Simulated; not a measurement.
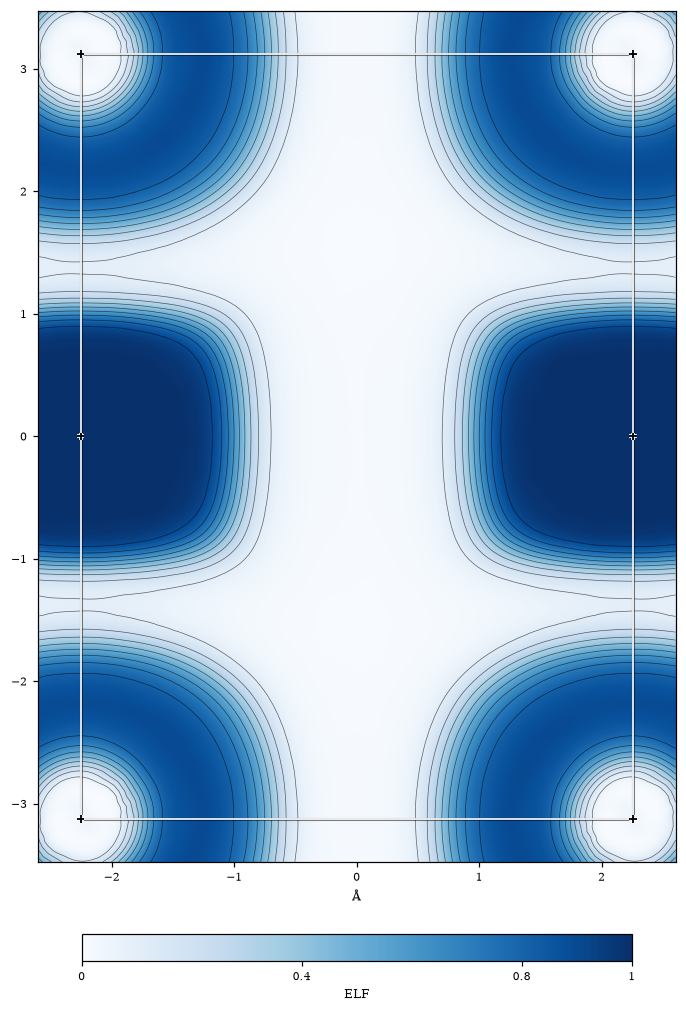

The ELF on a plane through atoms (crosses mark nuclei in the plane).

These are results of DFT, PBEsol, PAW with the program's default frozen-core files, scalar-relativistic, not measurements.

Candidates:
A. Ru, a = 2.69 Å, b = 2.71 Å, c = 4.28 Å, α = 90.57°, β = 90.21°, γ = 119.57°. Space group P-1; changed on purpose from its base cell (equal xy, yz and zx shear strains of +1 %, PAW files); computed pressure about −6 GPa in this cell; computed without spin polarisation.
B. Ga, a = 4.51 Å, b = 7.64 Å, c = 4.65 Å, α = 90.00°, β = 90.00°, γ = 90.00°. Space group Cmce; changed on purpose from its base cell (zz strain of +3 %, PAW files); not relaxed (largest force 0.5 eV/Å); computed pressure about −3 GPa in this cell.
C. CsH, a = 4.51 Å, b = 4.51 Å, c = 6.25 Å, α = 90.00°, β = 90.00°, γ = 90.00°. Space group I4/mmm; changed on purpose from its base cell (zz strain of -2 %, PAW files).

Question: Which candidate gave the map?

Answer: Candidate C: CsH on the (100) plane of the conventional cell, which holds Cs and H. Cs–H (3.12 Å): the ELF climbs to about 1 towards the hydrogen.

Cost: 3 timed runs behind this (inputs of 2 to 4 atoms) took 2.4 to 13 s of wall time each, on one thread of AMD EPYC 9R45 (Zen 5) or Intel Xeon 6975P-C (Granite Rapids). The hosts were shared with other jobs. The program was a development build.
